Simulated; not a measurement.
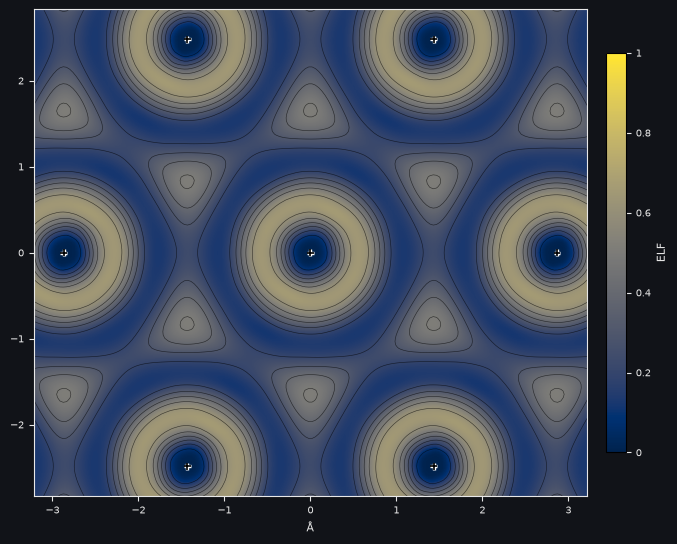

The ELF on a plane through atoms (crosses mark nuclei in the plane).

Method: DFT PBEsol, scalar-relativistic, plane waves, PAW.

Candidates:
A. Ti, a = 4.06 Å, b = 4.06 Å, c = 4.06 Å, α = 90.00°, β = 90.00°, γ = 90.00°. Space group Fm-3m; computed without spin polarisation.
B. TiSi, a = 3.61 Å, b = 4.13 Å, c = 3.79 Å, α = 90.00°, β = 90.00°, γ = 90.00°. Space group Cmmm; a cell that goes back to a database of computed crystals (as listed there, or changed since), not necessarily the ambient phase; computed without spin polarisation.

### Which system is this?

Candidate A: Ti on the (111) plane of the conventional cell, which holds Ti. Ti–Ti (2.87 Å): the ELF is about 0.25 at the midpoint; no localised pair shows between them.

Time and hardware: of two timed runs behind this (PBEsol single point; inputs of 2 atoms), the shorter took 2.2 s of wall time and the longer 4.1 s, on one thread of AMD EPYC 9R45 (Zen 5). The hosts were shared, and the program was a development build.
